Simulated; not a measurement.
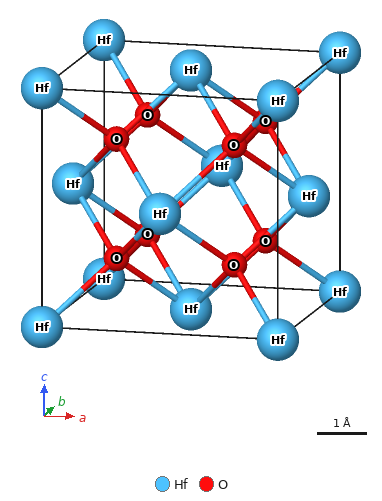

Phonons of a crystal of HfO₂ relaxed at −3 GPa, space group Fm-3m (No. 225), at the zone centre. The picture is a ball-and-stick view of the conventional cell (4 times the calculation's cell), seen slightly off an axis. Lengths and directions refer to the drawn axes.

Level of theory: DFT PBEsol, scalar-relativistic, plane waves, PAW.

Input
```yaml
crystal:
  lattice:
    - [0.0, 2.5316731198, 2.5316731198]
    - [2.5316731198, 0.0, 2.5316731198]
    - [2.5316731198, 2.5316731198, 0.0]
  atoms:
    - { symbol: Hf, position: [0.0, 0.0, 0.0] }
    - { symbol: O, position: [0.25, 0.25, 0.25] }
    - { symbol: O, position: [0.75, 0.75, 0.75] }
basis:
  ecutwfc: 420
kpoints:
  mp_grid: { grid: [8, 8, 8] }
hamiltonian:
  xc: pbesol
scf:
  occupations: { method: fixed }
output:
  eigenvalues: true
phonons:
  method: dfpt
  dielectric: true
  rigid_motions: translations
  eigenvectors: true
```

Run as
```bash
dft run input.yaml --threads 1 --pin off --max-ram 3072MiB --backend cpu --events-out ev --progress --plain --runs-dir out
```

Frequencies are those without the non-analytic (LO–TO) term.

Give the spectrum at this point.

The calculation's cell holds 3 atoms, so there are 6 optical modes, in 2 levels. The optical modes span T₁u + T₂g. No level is unstable.

```
level  symmetry  frequency (cm⁻¹)         activity
    1       T₁u               224  infrared-active
    2       T₂g               570     Raman-active
```

The modes drawn as arrows (one member of each degenerate set):

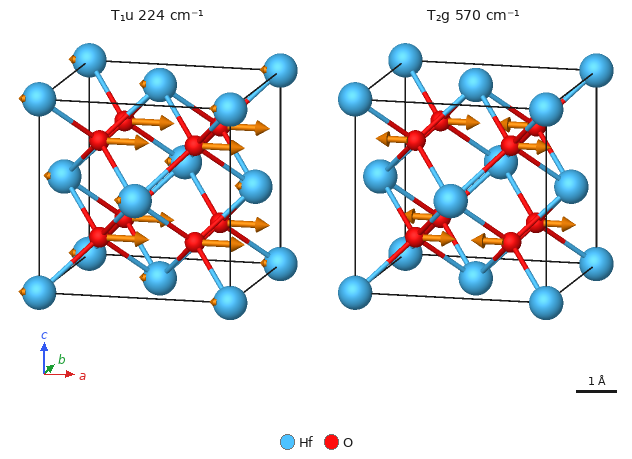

Run time: the PBEsol phonon run behind this needed 44 s (wall time) on one thread of Arm Neoverse V1, with a peak memory of 0.58 GiB. The host was shared with other jobs. The program was a development build.
